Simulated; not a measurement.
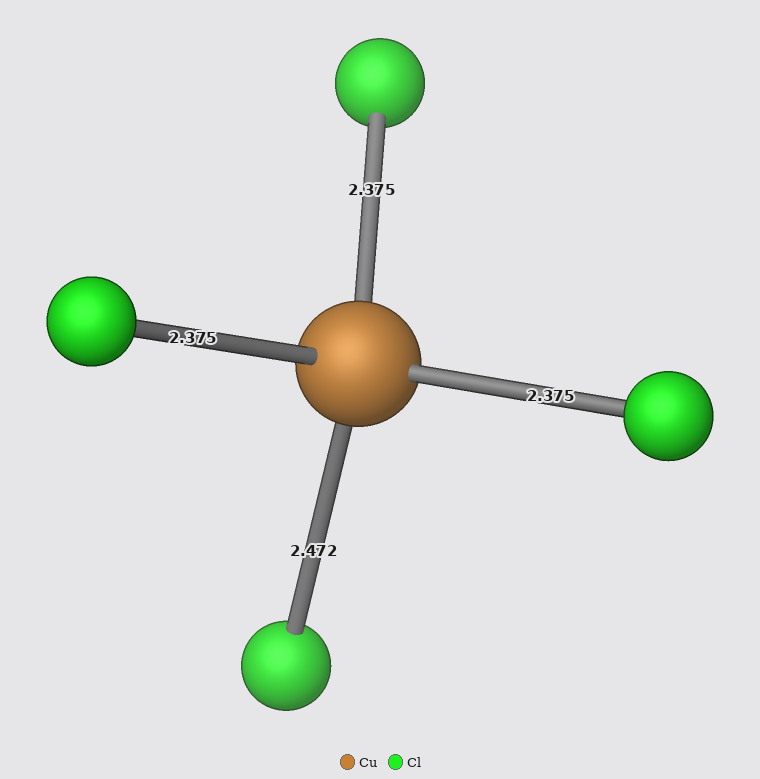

The surroundings of site Cu1 (at 0.333, 0.667, 0.000) in CuCl (P6_3mc, No. 186), with bond lengths in Å.

Source of the atomic positions: a calculation's input that goes back to an entry of the Crystallography Open Database (an earlier step may have relaxed or displaced it).

```xyz
4
Lattice="3.9100 0.0000 0.0000 -1.9550 3.3862 0.0000 0.0000 0.0000 6.4200" Properties=species:S:1:pos:R:3 pbc="T T T"
Cu    0.0000    2.2574    0.0000
Cu    1.9550    1.1287    3.2100
Cl    0.0000    2.2574    2.4717
Cl    1.9550    1.1287    5.6817
```

Bond valence s = exp((R0 − d)/b), R0 fitted to published crystal structures with b = 0.37 Å; R0 in Å: Cu+–Cl 1.824; Cu2+–Cl 2.005.

Which oxidation state of Cu do these bonds support?

With the Cu+ parameters the computed sum is 3 × 0.226 + 1 × 0.174 = 0.85. With the Cu2+ parameters the computed sum is 3 × 0.368 + 1 × 0.283 = 1.39. The sum matches its own assumption best for Cu+, which also balances the formula's charge.

And over the whole structure?

| site | x, y, z | formal valence | bond-valence sum | difference |
| --- | --- | --- | --- | --- |
| Cu1 | 0.333, 0.667, 0.000 | +1 | 0.86 | -0.14 |
| Cl1 | 0.333, 0.667, 0.385 | −1 | 0.86 | -0.14 |

These sums include all anions within 5 Å. The global instability index (root mean square of the differences over all atoms) is 0.14 v.u.: moderate strain, common in real structures. The cell was not relaxed for this table, and a volume that is off by a few per cent shifts all sums together.

Run time: the run behind this (4 atoms in its input) took 74 s of wall time on one thread (processor not recorded). The program was a development build.
